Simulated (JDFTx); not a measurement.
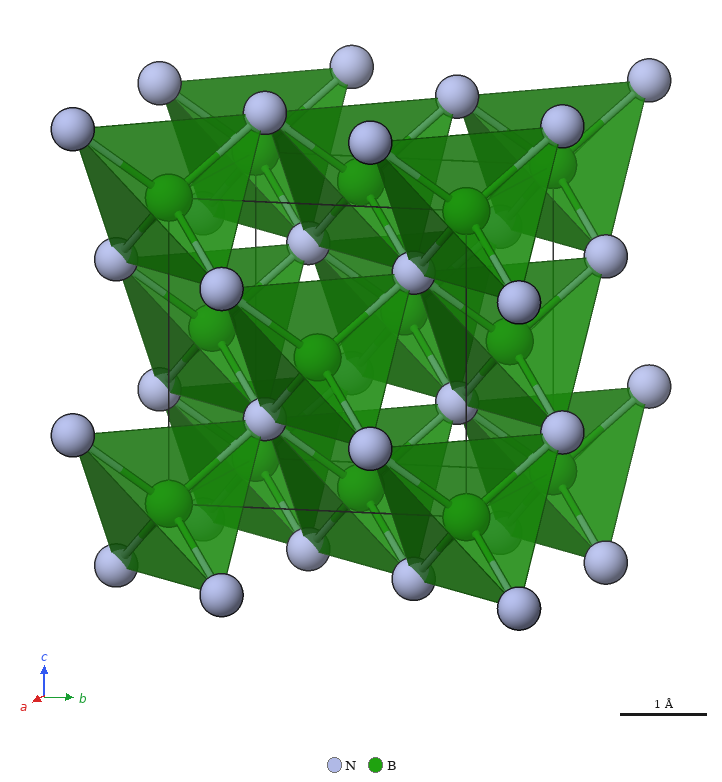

*The structure as given in the input (polyhedral view of the cell 4 times as large as that of the calculation, set on its symmetry axes, seen slightly off an axis; polyhedra are completed across the faces of the cell).*

**BN: screening calculation**

System: BN (F-43m, 2 atoms in the cell).
Method: Kohn-Sham DFT of a periodic cell, LDA, PseudoDojo-SR-LDA-0.4.1-standard, no spin polarisation (JDFTx 1.7.0 (patched build)).

The structure derives from a Materials Project entry.

### Output
```
*************** JDFTx 1.7.0 (patched build) ***************

Input parsed successfully to the following command list (including defaults):
[... the input with its defaults ...]

---------- Initializing the Grid ----------
R =
[            0      3.42608      3.42608  ]
[      3.42608            0      3.42608  ]
[      3.42608      3.42608            0  ]
unit cell volume = 80.4305
G =
[  -0.916965   0.916965   0.916965  ]
[   0.916965  -0.916965   0.916965  ]
[   0.916965   0.916965  -0.916965  ]
Minimum fftbox size, Smin = [  40  40  40  ]
Chosen fftbox size, S = [  40  40  40  ]

---------- Initializing tighter grid for wavefunction operations ----------
R =
[            0      3.42608      3.42608  ]
[      3.42608            0      3.42608  ]
[      3.42608      3.42608            0  ]
unit cell volume = 80.4305
G =
[  -0.916965   0.916965   0.916965  ]
[   0.916965  -0.916965   0.916965  ]
[   0.916965   0.916965  -0.916965  ]
Minimum fftbox size, Smin = [  32  32  32  ]
Chosen fftbox size, S = [  32  32  32  ]

---------- Exchange Correlation functional ----------
Initalized Slater LDA exchange.
Initalized Perdew-Wang LDA correlation.

---------- Setting up pseudopotentials ----------
Width of ionic core gaussian charges (only for fluid interactions / plotting) set to 0

Reading pseudopotential file 'pseudo/N.upf':
  'N' pseudopotential, 'SLA  PW   NOGX NOGC' functional
  Generated using ONCVPSP code by D. R. Hamann
  5 valence electrons, 2 orbitals, 4 projectors, 1001 radial grid points, with lMax = 1
    2S    l: 0   occupation:  2.0   eigenvalue: -0.676963
    2P    l: 1   occupation:  3.0   eigenvalue: -0.266038
  Core radius for overlap checks: 1.31 bohrs.

Reading pseudopotential file 'pseudo/B.upf':
  'B' pseudopotential, 'SLA  PW   NOGX NOGC' functional
  Generated using ONCVPSP code by D. R. Hamann
  3 valence electrons, 2 orbitals, 4 projectors, 1001 radial grid points, with lMax = 1
    2S    l: 0   occupation:  2.0   eigenvalue: -0.344843
    2P    l: 1   occupation:  1.0   eigenvalue: -0.136532
  Core radius for overlap checks: 1.18 bohrs.

Initialized 2 species with 2 total atoms.

Folded 1 k-points by 4x4x4 to 64 k-points.

---------- Setting up k-points, bands, fillings ----------
No reducable k-points.
Computing the number of bands and number of electrons
Calculating initial fillings.
nElectrons:   8.000000   nBands: 34   nStates: 64

----- Setting up reduced wavefunction bases (one per k-point) -----
average nbasis = 1045.672 , ideal nbasis = 1045.656

----- Initializing Supercell corresponding to k-point mesh -----
Lattice vector linear combinations in supercell:
[   4   0   0  ]
[   0   4   0  ]
[   0   0   4  ]
Supercell lattice vectors:
[  0  13.7043  13.7043  ]
[  13.7043  0  13.7043  ]
[  13.7043  13.7043  0  ]

-------- Setting up exchange kernel --------
3D periodic kernel with unmodified G=0.

---------- Setting up ewald sum ----------
Optimum gaussian width for ewald sums = 1.556064 bohr.
Real space sum over 1331 unit cells with max indices [  5  5  5  ]
Reciprocal space sum over 2197 terms with max indices [  6  6  6  ]

---------- Allocating electronic variables ----------
Initializing wave functions:  linear combination of atomic orbitals
Note: number of bands (34) exceeds available atomic orbitals (8)
N pseudo-atom occupations:   s ( 2 )  p ( 3 )
B pseudo-atom occupations:   s ( 2 )  p ( 1 )
	FillingsUpdate:  mu: +0.520434079  nElectrons: 8.000000
LCAOMinimize: Iter:   0  F: -12.9184828026460892  |grad|_K:  1.646e-03  alpha:  1.000e+00
	FillingsUpdate:  mu: +0.505193913  nElectrons: 8.000000
LCAOMinimize: Iter:   1  F: -12.9586673457113033  |grad|_K:  1.700e-04  alpha:  4.019e-01  linmin:  2.305e-02  cgtest: -1.469e-02
	FillingsUpdate:  mu: +0.504058532  nElectrons: 8.000000
[... 4 lines of inner loops ...]
LCAOMinimize: Iter:   4  F: -12.9594976483002995  |grad|_K:  4.084e-08  alpha:  4.032e-01  linmin:  3.049e-05  cgtest:  4.958e-03
	FillingsUpdate:  mu: +0.504054659  nElectrons: 8.000000
LCAOMinimize: Iter:   5  F: -12.9594976483559261  |grad|_K:  6.466e-09  alpha:  9.019e-01  linmin:  4.000e-04  cgtest: -1.937e-03
LCAOMinimize: Converged (|Delta F|<1.000000e-06 for 2 iters).

-------- Electronic minimization -----------
Will mix electronic density at each iteration.
	FillingsUpdate:  mu: +0.504054659  nElectrons: 8.000000
	FillingsUpdate:  mu: +0.498916171  nElectrons: 8.000000
SCF: Cycle:  0   F: -12.968762670707983   dF: -9.265e-03   |Residual|: 2.073e-02   |deigs|: 1.695e+00
	FillingsUpdate:  mu: +0.498993082  nElectrons: 8.000000
SCF: Cycle:  1   F: -12.968787533127045   dF: -2.486e-05   |Residual|: 1.016e-02   |deigs|: 4.965e-03
	FillingsUpdate:  mu: +0.499105821  nElectrons: 8.000000
SCF: Cycle:  2   F: -12.968789879247371   dF: -2.346e-06   |Residual|: 1.291e-03   |deigs|: 1.457e-03
	FillingsUpdate:  mu: +0.499113068  nElectrons: 8.000000
SCF: Cycle:  3   F: -12.968789944752785   dF: -6.551e-08   |Residual|: 1.621e-04   |deigs|: 5.371e-04
	FillingsUpdate:  mu: +0.499107103  nElectrons: 8.000000
SCF: Cycle:  4   F: -12.968789958264445   dF: -1.351e-08   |Residual|: 1.733e-05   |deigs|: 6.680e-04
	FillingsUpdate:  mu: +0.499107210  nElectrons: 8.000000
SCF: Cycle:  5   F: -12.968789958356169   dF: -9.172e-11   |Residual|: 6.047e-06   |deigs|: 1.762e-04
	FillingsUpdate:  mu: +0.499107226  nElectrons: 8.000000
SCF: Cycle:  6   F: -12.968789958397252   dF: -4.108e-11   |Residual|: 1.048e-06   |deigs|: 1.635e-04
SCF: Converged (|Delta E|<1.000000e-09 for 2 iters).

Setting wave functions to eigenvectors of Hamiltonian
Converging empty states (this may take a while):
EmptyStates: None of the convergence criteria satisfied.
|deigs|: 2.032e-04

# Stress tensor in Cartesian coordinates [Eh/a0^3]:
[  0.000452175  -3.2526e-10  1.97612e-10  ]
[  -3.2526e-10  0.000452175  2.23354e-10  ]
[  1.97612e-10  2.23354e-10  0.000452175  ]

# Ionic positions in cartesian coordinates:
ion N   1.713037676800000   1.713037676800000   1.713037676800000 1
ion B   0.000000000000000   0.000000000000000   0.000000000000000 1

# Forces in Cartesian coordinates:
force N  -0.000000100305894  -0.000000430191968   0.000000757475040 1
force B   0.000000000043247  -0.000000009237280   0.000000027815582 1

# Energy components:
   Eewald =      -13.1304314006389706
       EH =        1.7886302283869158
     Eloc =       -6.0030424909106950
      Enl =       -1.1759268657111051
      Exc =       -4.3457413443122377
 Exc_core =        0.4538336348157644
       KE =        9.4438882799730735
-------------------------------------
     Etot =      -12.9687899583972523
       TS =        0.0000000000000001
-------------------------------------
        F =      -12.9687899583972523

IonicMinimize: Iter:   0  F: -12.968789958397252  |grad|_K:  2.449e-07
IonicMinimize: Converged (|grad|_K<1.000000e-04).

#--- Lowdin population analysis ---
# oxidation-state N -0.323
# oxidation-state B +0.347

Dumping 'run.eigStats' ...
	eMin: -0.337203 at state 0 ( [ +0.000000 +0.000000 +0.000000 ] spin 0 )
	HOMO: +0.396790 at state 0 ( [ +0.000000 +0.000000 +0.000000 ] spin 0 )
	mu  : +0.499107
	LUMO: +0.557691 at state 10 ( [ +0.000000 +0.500000 +0.500000 ] spin 0 )
	eMax: +4.203521 at state 0 ( [ +0.000000 +0.000000 +0.000000 ] spin 0 )
	HOMO-LUMO gap: +0.160901
	Optical gap  : +0.318785 at state 0 ( [ +0.000000 +0.000000 +0.000000 ] spin 0 )
Dumping polarizability matrix:
	Setting up reduced basis at Ecut=5: nbasis = 46 for k = [   0.000   0.250   0.000  ]
	Computing NonInteracting polarizability in plane-wave basis
	Clearing orthogonal wavefunctions (C) to free memory.
	Applying Coulomb kernel
	Forming Coulomb matrix
	Applying Exchange-Correlation kernel
	Forming Exchange-Correlation matrix
	Computing External and Total polarizability matrices in PW basis
	Dumping 'run.epsInvEigs' ... Done.
	head(epsInv): 0.285316   1/head(epsInv): 3.50489
	Computing transformation matrix from PW to Total polarizability eigen-basis
	Transforming output quantities to Total polarizability eigen-basis
	Dumping 'run.pol_*' ... Done.
WARNING: the last solve of the electrons (or of bands or displaced states from it) ended unconverged.
Done!
```

This output came from the following input.

### Input file
```
lattice \
    0.0000000000     3.4260753537     3.4260753537 \
    3.4260753537     0.0000000000     3.4260753537 \
    3.4260753537     3.4260753537     0.0000000000
coords-type Cartesian
ion N      1.7130376768     1.7130376768     1.7130376768 1
ion B      0.0000000000     0.0000000000     0.0000000000 1

ion-species pseudo/N.upf
ion-species pseudo/B.upf
elec-cutoff 42 336
elec-ex-corr lda-PW
exchange-regularization None
kpoint-folding 4 4 4
elec-smearing Fermi 0.0018374661
elec-n-bands 34
symmetries none
electronic-SCF nIterations 100 energyDiffThreshold 1e-09
electronic-minimize nIterations 30 energyDiffThreshold 1e-7
converge-empty-states yes
forces-output-coords Cartesian
polarizability Total 5 8
polarizability-kdiff 0.0000000000 0.2500000000 0.0000000000

dump-name run.$VAR
dump End Ecomponents EigStats BandEigs Kpoints Forces Stress
```

Command:
```bash
jdftx -c 1 -i BN.in -o BN.out
```

### Key numbers

```json
{"quantity": "outcome", "value": "converged"}
{"quantity": "space group (tolerance 0.01 Å)", "value": "F-43m (216)"}
{"quantity": "electrons treated", "value": "8"}
{"quantity": "free energy", "value": "−352.8988 eV"}
{"quantity": "gap on the k-point mesh", "value": "4.38 eV"}
{"quantity": "pressure", "value": "−13.30 GPa"}
{"quantity": "largest force (length of the vector)", "value": "under 0.001 eV/Å"}
{"quantity": "hardware", "value": "1 thread of Intel Xeon (Sapphire Rapids), 16 GiB of memory available, shared host"}
{"quantity": "wall time", "value": "38 s"}
{"quantity": "peak memory", "value": "0.11 GiB"}
```

### Remarks

Notes on the run: WARNING: the last solve of the electrons (or of bands or displaced states from it) ended unconverged. Points of doubt noted for this run: coarse mesh. The k-point mesh is coarse for a cell of this size, so the results may not be converged.
